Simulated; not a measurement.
## Electronic structure of Ti3O4 in real space

Input

```
crystal:
  lattice:
    - [-2.0295363019, 2.0500366686, 4.0488713059]
    - [2.0295363019, -2.0500366686, 4.0488713059]
    - [2.0295363019, 2.0500366686, -4.0488713059]
  atoms:
    - { symbol: Ti, position: [0.25, 0.75, 0.5] }
    - { symbol: Ti, position: [0.5, 0.5, 0.0] }
    - { symbol: Ti, position: [0.75, 0.25, 0.5] }
    - { symbol: O, position: [0.0, 0.5, 0.5] }
    - { symbol: O, position: [0.2426947648, 0.2426947648, 0.0] }
    - { symbol: O, position: [0.5, 0.0, 0.5] }
    - { symbol: O, position: [0.7573052352, 0.7573052352, 0.0] }
basis:
  ecutwfc: 420
kpoints:
  mp_grid: { grid: [14, 14, 14] }
hamiltonian:
  xc: pbesol
scf:
  occupations: { method: gaussian, width: 0.15 }
output:
  forces: true
  stress: true
  eigenvalues: true
  write_density: true
  write_potential: true
  elf: true
  volumetric_format: npy
```

Launched as:

```sh
dft run input.yaml --threads 2 --pin off --max-ram 5120MiB --backend cpu --events-out ev --progress --plain --runs-dir out
```

Below, planes, directions and counts refer to the conventional cell (a = 4.06 Å, b = 4.10 Å, c = 8.10 Å, α = 90.00°, β = 90.00°, γ = 90.00°).

Space group Immm; a structure from a database of computed crystals, not necessarily the ambient phase; changed on purpose from its base cell (strain -0.0100 x Voigt [1, 0, 0, 0, 0, 0], atoms carried along); computed pressure about 3 GPa in this cell; computed without spin polarisation.

Computed with DFT PBEsol, scalar-relativistic, plane waves, PAW.

In a PAW calculation such maps are meaningful between the atoms, not at the nuclei.

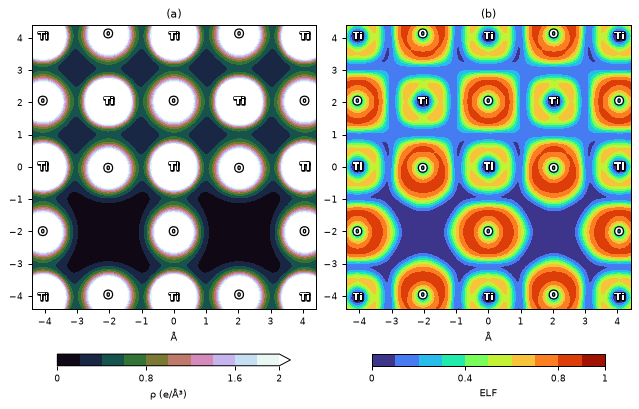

Figure 1. (a) valence electron density; (b) electron localisation function on the (010) plane of the conventional cell.

Question: What does the map show?

Answer:
- The section cuts through Ti and O sites.
- Ti–O (2.02 Å): the density is about 0.56 e/Å³ at the midpoint; the ELF peaks at about 0.80 in the valence shell of O, 0.6 Å from its nucleus, and is about 0.15 at the midpoint: no localised pair shows between them.
- Ti–Ti (2.87 Å): ρ at the midpoint is about 0.21 e/Å³; the ELF is about 0.15 at the midpoint (no localised pair shows between them).
- Ti–O (2.08 Å): ρ is about 0.5 e/Å³ halfway; the ELF peaks at about 0.80 in the valence shell of O, 0.6 Å from its nucleus, and is about 0.15 at the midpoint: no shared electron pair shows on this line.
- Between the atoms the lowest density in this plane is 0.02 e/Å³.
- The features right at Ti lie inside the PAW spheres, where the map follows smoothed inner orbitals and isn't to be read closely.

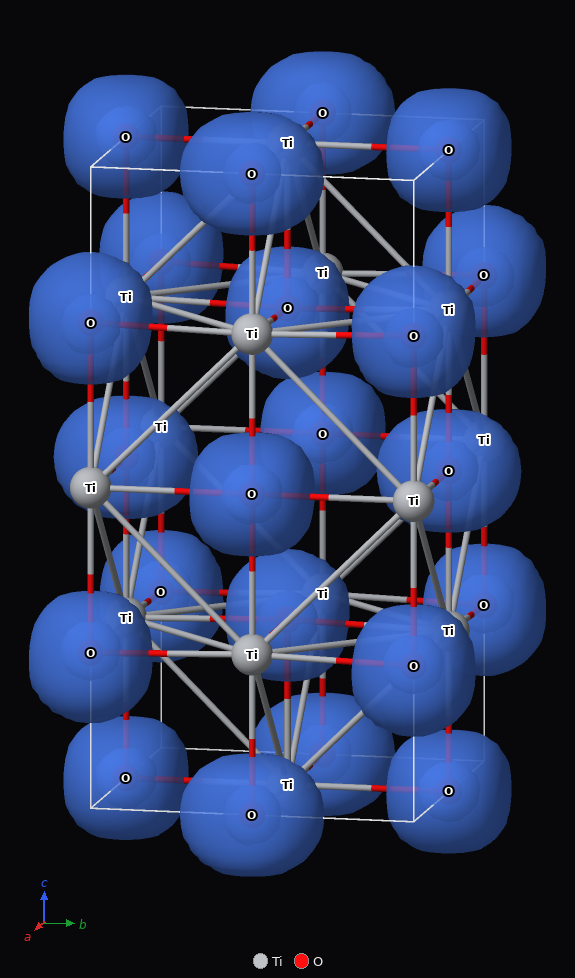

Figure 2. Isosurface of the ELF at 0.7 (blue), seen slightly off an axis. Only the valence region is drawn (cores and ρ < 0.01 e/Å³ removed). Sticks mark near contacts.

Question: Describe the localisation domains.

Answer: The surface consists of eight regions wrapped around O (the valence shell of each), counted in one cell of 14 atoms. Regions shared between cells count once.

Question: Does the calculation give a band gap?

Answer: It has no gap at the Fermi level in this calculation; for some compounds with open d or f shells that is a failure of the functional, or of the magnetic order tried, and not a property.

Run time: the PBEsol single point behind this (7 atoms in its input) took 99 s of wall time on 2 threads of Intel Xeon at 2.5 GHz (Skylake/Cascade Lake), with a peak memory of 0.96 GiB. The host was shared with other jobs. The program was a development build.
